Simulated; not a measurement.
System: AlGa₃N₄, space group P-43m (No. 215).

Structure:
```yaml
crystal:
  lattice:
    - [4.46534, 0.00000, 0.00000]
    - [0.00000, 4.46534, 0.00000]
    - [0.00000, 0.00000, 4.46534]
  atoms:
    - { symbol: Al, position: [0.00000, 0.00000, 0.00000] }
    - { symbol: Ga, position: [0.50000, 0.50000, 0.00000] }
    - { symbol: Ga, position: [0.50000, 0.00000, 0.50000] }
    - { symbol: Ga, position: [0.00000, 0.50000, 0.50000] }
    - { symbol: N, position: [0.75535, 0.75535, 0.24465] }
    - { symbol: N, position: [0.75535, 0.24465, 0.75535] }
    - { symbol: N, position: [0.24465, 0.75535, 0.75535] }
    - { symbol: N, position: [0.24465, 0.24465, 0.24465] }
```

Displacement pattern for amplitude 1 (x, y, z for each atom, in the order of the cell):
```
atom      x      y      z
 Al1   0.00   0.00   0.00
 Ga2   0.00   0.00   0.00
 Ga3   0.00   0.00   0.00
 Ga4   0.00   0.00   0.00
  N5   0.58   0.58  -0.58
  N6   0.58  -0.58   0.58
  N7  -0.58   0.58   0.58
  N8  -0.58  -0.58  -0.58
```

How it was computed, with an electronic-structure code: a normal mode of the cell frozen into a crystal at growing amplitude, by plane-wave density functional theory with PAW datasets, free energies less that of the undisturbed cell; scalar-relativistic. Level: r2SCAN, no spin polarisation.

wave cutoff 500 eV; k mesh 6×6×6; occupations Gaussian; smearing width 0.05 eV; k shift (0, 0, 0) (mesh steps); start relaxed.

Describe the result: the energy change against mode amplitude. The mode amplitude takes the values −0.3000, −0.2250, −0.1500, −0.0750, 0.0000, 0.0750, 0.1500, 0.2250, 0.2625, 0.3000 Å.

The energy rises on both sides of the starting structure, which is therefore a minimum along this path. The energy change is 3685.2 meV/cell at mode amplitude −0.3000 Å and 6418.9 meV/cell at 0.3000 Å; the lowest computed point is at mode amplitude 0.0000 Å (0.0 meV/cell), and no other minimum shows. The harmonic force constant k (E = k x²/2 near the start) is 104 eV/Å². The phonon wavenumber is 712 cm⁻¹.

```csv
"mode amplitude, largest move (Å)",energy change (meV/cell)
-0.3000,3685.2
-0.2250,2191.2
-0.1500,1032.8
-0.0750,274.7
0.0000,0.0
0.0750,315.5
0.1500,1359.3
0.2250,3313.0
0.2625,4703.8
0.3000,6418.9
```

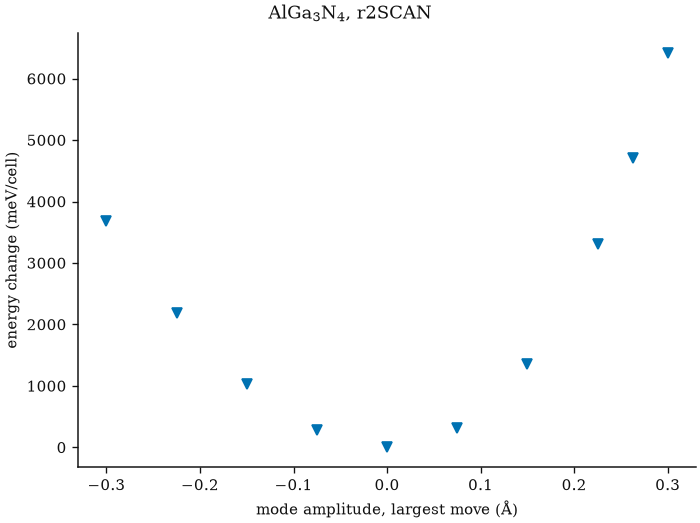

Timing: 10 of the runs behind this (r2SCAN single point; inputs of 8 atoms) took 6.8 to 9 s of wall time each (median 7.2 s), on 2 threads of Arm Neoverse V2. Launch command: `dft run input.yaml --threads 2 --pin off --max-ram 5120MiB --backend cpu --events-out ev --progress --plain --runs-dir out`. The hosts were shared, and the program was a development build.
